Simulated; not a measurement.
SiO2: several calculations on one system

## 1. Relaxation

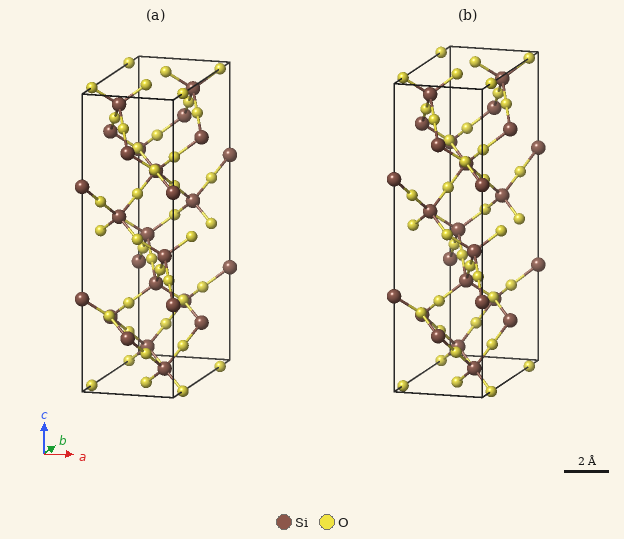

The structure of crystalline SiO2 (set up in Fddd) before (left) and after (right) a relaxation, at one scale.

Style: ball-and-stick. Shown: the conventional cell (4 times the calculation's cell), slightly off an axis. Lengths and directions refer to the drawn axes.

Case: relaxed at 30 GPa.

All numbers below come from DFT PBE, scalar-relativistic, plane waves, PAW.

Input
```yaml
crystal:
  lattice:
    - [0.0, 4.4307454111, 7.0763584354]
    - [2.2184662796, 0.0, 7.0763584354]
    - [2.2184662796, 4.4307454111, 0.0]
  atoms:
    - { symbol: Si, position: [0.5613490632, 0.5613490632, 0.9386509368] }
    - { symbol: Si, position: [0.3113490632, 0.3113490632, 0.6886509368] }
    - { symbol: Si, position: [0.6886509368, 0.6886509368, 0.3113490632] }
    - { symbol: Si, position: [0.9386509368, 0.9386509368, 0.5613490632] }
    - { symbol: O, position: [0.625, 0.125, 0.625] }
    - { symbol: O, position: [0.625, 0.625, 0.125] }
    - { symbol: O, position: [0.625, 0.625, 0.625] }
    - { symbol: O, position: [0.125, 0.625, 0.625] }
    - { symbol: O, position: [0.1726202285, 0.8273797715, 0.1726202285] }
    - { symbol: O, position: [0.8273797715, 0.1726202285, 0.8273797715] }
    - { symbol: O, position: [0.4226202285, 0.0773797715, 0.4226202285] }
    - { symbol: O, position: [0.0773797715, 0.4226202285, 0.0773797715] }
basis:
  ecutwfc: 420
kpoints:
  mp_grid: { grid: [6, 6, 6] }
hamiltonian:
  xc: pbe
scf:
  occupations: { method: gaussian, width: 0.02 }
output:
  forces: true
  stress: true
  eigenvalues: true
relax:
  adjacent_minimum: "off"
  f_tol: 0.008
  max_steps: 50
  cell: { stress_tol: 0.08, p_target: 30.0 }
```

Run as
```bash
dft run input.yaml --threads 2 --pin off --max-ram 5120MiB --backend cpu --events-out ev --progress --plain --runs-dir out
```

Describe what moved and what it gained.

Answer. The largest moves relative to the cell, 0.10 Å, are those of O9, O10, O11 and O12. O9 goes along −b. Largest moves by element: O 0.10 Å, Si 0.02 Å. The volume changes by −1.1 %, with a 4.437 → 4.295 Å (−3.2 %), b 8.861 → 8.749 Å (−1.3 %), c 14.153 → 14.648 Å (+3.5 %). Among the contacts that change: Si1–O10 1.567 → 1.593 Å, Si1–O6 1.532 → 1.545 Å. Among the angles between lasting bonds that change: Si2–O11–Si3 128.1° → 121.4°, O6–Si3–O12 112.7° → 116.9°, O6–Si3–O7 108.0° → 104.1°. The space group stays Fddd (No. 70). After 9 accepted moves (12 points after the start) the energy has fallen by 0.3 meV per atom. With the target pressure of 30 GPa, the enthalpy E + pV changes by −23.9 meV per atom. Largest force component: 1.4 eV/Å at the start, 0.00021 eV/Å at the end. The pressure goes from 36.70 to 30.00 GPa. At 3 points the geometry stayed and the basis and grid were re-selected for the new cell (energy shift of less than 0.05 meV per atom at most each time). Cost: 2.5 min on 2 threads of Arm Neoverse V1, with other jobs on the host, peak memory 0.58 GiB.

## 2. Relaxation

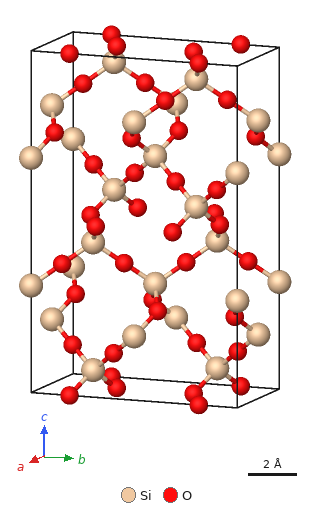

Starting structure of solid SiO$_{2}$ (set up in Fddd). The picture is a ball-and-stick view of the conventional cell (4 times the calculation's cell), seen slightly off an axis. Lengths and directions refer to the drawn axes.

Method: DFT PBE, scalar-relativistic, plane waves, PAW.

Input
```yaml
crystal:
  lattice:
    - [0.0, 4.71625711, 7.3627753715]
    - [2.3595806657, 0.0, 7.3627753715]
    - [2.3595806657, 4.71625711, 0.0]
  atoms:
    - { symbol: Si, position: [0.56323108, 0.56323108, 0.93676892] }
    - { symbol: Si, position: [0.31323108, 0.31323108, 0.68676892] }
    - { symbol: Si, position: [0.68676892, 0.68676892, 0.31323108] }
    - { symbol: Si, position: [0.93676892, 0.93676892, 0.56323108] }
    - { symbol: O, position: [0.625, 0.125, 0.625] }
    - { symbol: O, position: [0.625, 0.625, 0.125] }
    - { symbol: O, position: [0.625, 0.625, 0.625] }
    - { symbol: O, position: [0.125, 0.625, 0.625] }
    - { symbol: O, position: [0.1865604, 0.8134396, 0.1865604] }
    - { symbol: O, position: [0.8134396, 0.1865604, 0.8134396] }
    - { symbol: O, position: [0.4365604, 0.0634396, 0.4365604] }
    - { symbol: O, position: [0.0634396, 0.4365604, 0.0634396] }
basis:
  ecutwfc: 420
kpoints:
  mp_grid: { grid: [6, 6, 6] }
hamiltonian:
  xc: pbe
scf:
  occupations: { method: gaussian, width: 0.02 }
output:
  forces: true
  stress: true
  eigenvalues: true
  write_density: true
  write_potential: true
  elf: true
  volumetric_format: npy
relax:
  adjacent_minimum: "off"
  f_tol: 0.005
  max_steps: 80
  cell: { stress_tol: 0.05 }
```

Launched with:
```bash
dft run input.yaml --threads 4 --pin off --max-ram 12288MiB --backend cpu --events-out ev --progress --plain --runs-dir out
```

What does the optimiser find from here?

Over 5 accepted moves (7 points after the start) the energy falls by 5.8 meV per atom. The largest force component goes from 0.37 to 0.00017 eV/Å. Pressure: 4.99 GPa at the start and 0.01 GPa at the end. At 2 points the geometry stayed and the basis and grid were re-selected for the new cell (energy shift of 1.4 meV per atom at most each time). The atoms keep their places relative to the cell (all moves are under 0.005 Å). The drawn cell changes as follows: a 4.719 → 4.759 Å (+0.8 %), b 9.433 → 9.522 Å (+0.9 %), c 14.726 → 14.855 Å (+0.9 %); the volume changes by +2.7 %. Among the contacts that change: Si1–O6 1.602 → 1.617 Å, Si1–O10 1.618 → 1.632 Å. The space group stays Fddd (No. 70).

Step by step:

```json
{"step": "0", "E − E(0), meV/atom": "0.00", "largest force component, eV/Å": "0.3661", "pressure, GPa": "4.99", "volume, Å³/atom": "13.656", "note": ""}
{"step": "1", "E − E(0), meV/atom": "-3.45", "largest force component, eV/Å": "0.2128", "pressure, GPa": "2.54", "volume, Å³/atom": "13.834", "note": ""}
{"step": "2", "E − E(0), meV/atom": "-4.33", "largest force component, eV/Å": "0.0468", "pressure, GPa": "0.09", "volume, Å³/atom": "14.016", "note": ""}
{"step": "3", "E − E(0), meV/atom": "-4.42", "largest force component, eV/Å": "0.0523", "pressure, GPa": "0.01", "volume, Å³/atom": "14.000", "note": ""}
{"step": "4", "E − E(0), meV/atom": "-4.41", "largest force component, eV/Å": "0.0001", "pressure, GPa": "0.00", "volume, Å³/atom": "14.004", "note": ""}
{"step": "5", "E − E(0), meV/atom": "-5.81", "largest force component, eV/Å": "0.0001", "pressure, GPa": "0.18", "volume, Å³/atom": "14.004", "note": "same geometry, new basis"}
{"step": "6", "E − E(0), meV/atom": "-5.76", "largest force component, eV/Å": "0.0002", "pressure, GPa": "0.01", "volume, Å³/atom": "14.023", "note": ""}
{"step": "7", "E − E(0), meV/atom": "-5.83", "largest force component, eV/Å": "0.0002", "pressure, GPa": "0.01", "volume, Å³/atom": "14.023", "note": "same geometry, new basis"}
```

The end point in the same view:

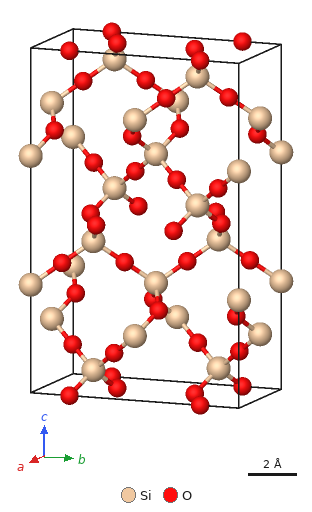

## 3. Series

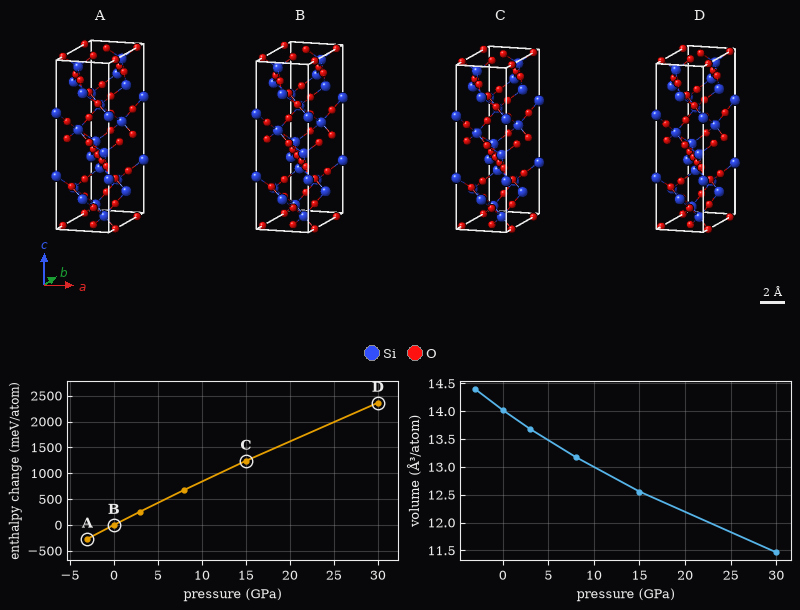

Members of a series of calculations on solid SiO₂ (set up in Fddd), marked on the first curve. Style: ball-and-stick. Shown: the conventional cell (4 times the calculation's cell), slightly off an axis. Lengths and directions refer to the drawn axes.

Level of theory: DFT PBE, scalar-relativistic, plane waves, PAW. Settings: plane-wave cutoff 420 eV; k-point mesh 6 × 6 × 6; occupations gaussian; smearing width 0.02 eV; no spin polarisation.

### Describe the series.

The structure is relaxed at several pressures. A (pressure −3.0 GPa): enthalpy change −266 meV/atom, volume 14.40 Å³ per atom. B (pressure 0.0 GPa): enthalpy change 0.0 meV/atom, volume 14.02 Å³ per atom. C (pressure 15.0 GPa): enthalpy change 1240 meV/atom, volume 12.56 Å³ per atom. D (pressure 30.0 GPa): enthalpy change 2363 meV/atom, volume 11.47 Å³ per atom. The rest compares A with D. Cell: a 4.804 → 4.295 Å (−10.6 %), b 9.617 → 8.749 Å (−9.0 %), c 14.959 → 14.648 Å (−2.1 %). Volume −20.4 %. Near-neighbour distances before and after: O–Si 1.634 → 1.545 to 1.593 Å.
